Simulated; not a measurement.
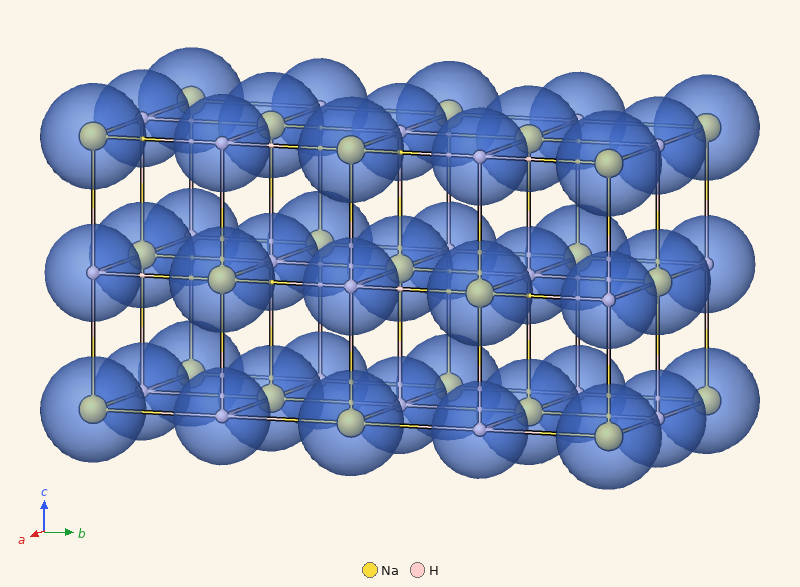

NaH. Isosurface of the valence pseudo-density at 0.15 e/Å³ (blue), seen slightly off an axis. Sticks mark near contacts.

Space group Fm-3m.

Method: DFT, PBEsol, PAW with the program's default frozen-core files, scalar-relativistic.

In a PAW calculation such maps are meaningful between the atoms, not at the nuclei.

```yaml
crystal:
  lattice:
    - [4.91232, 0.00000, 0.00000]
    - [0.00000, 4.91232, 0.00000]
    - [0.00000, 0.00000, 4.91232]
  atoms:
    - { symbol: Na, position: [0.00000, 0.00000, 0.00000] }
    - { symbol: Na, position: [0.50000, 0.50000, 0.00000] }
    - { symbol: Na, position: [0.50000, 0.00000, 0.50000] }
    - { symbol: Na, position: [0.00000, 0.50000, 0.50000] }
    - { symbol: H, position: [0.50000, 0.00000, 0.00000] }
    - { symbol: H, position: [0.00000, 0.50000, 0.00000] }
    - { symbol: H, position: [0.00000, 0.00000, 0.50000] }
    - { symbol: H, position: [0.50000, 0.50000, 0.50000] }
```

Q: How is the density connected at this value?

A: At this value the density breaks into separate islands; it holds about 85 % of the electrons treated as valence (semicore included). It bridges none of the near contacts. It is pinched off along the sampled Na–H (2.46 Å) contacts. On the grid the lowest density along these lines, outside the cores, is 0.07 e/Å³ (Na–H, 2.46 Å).

Timing: the run behind this (2 atoms in its input) took 1.6 s of wall time on one thread of Arm Neoverse V1, with a peak memory of 0.28 GiB. Launch command: `dft run input.yaml --threads 1 --pin off --max-ram 3072MiB --backend cpu --events-out ev --progress --plain --runs-dir out`. The host was shared, and the program was a development build.
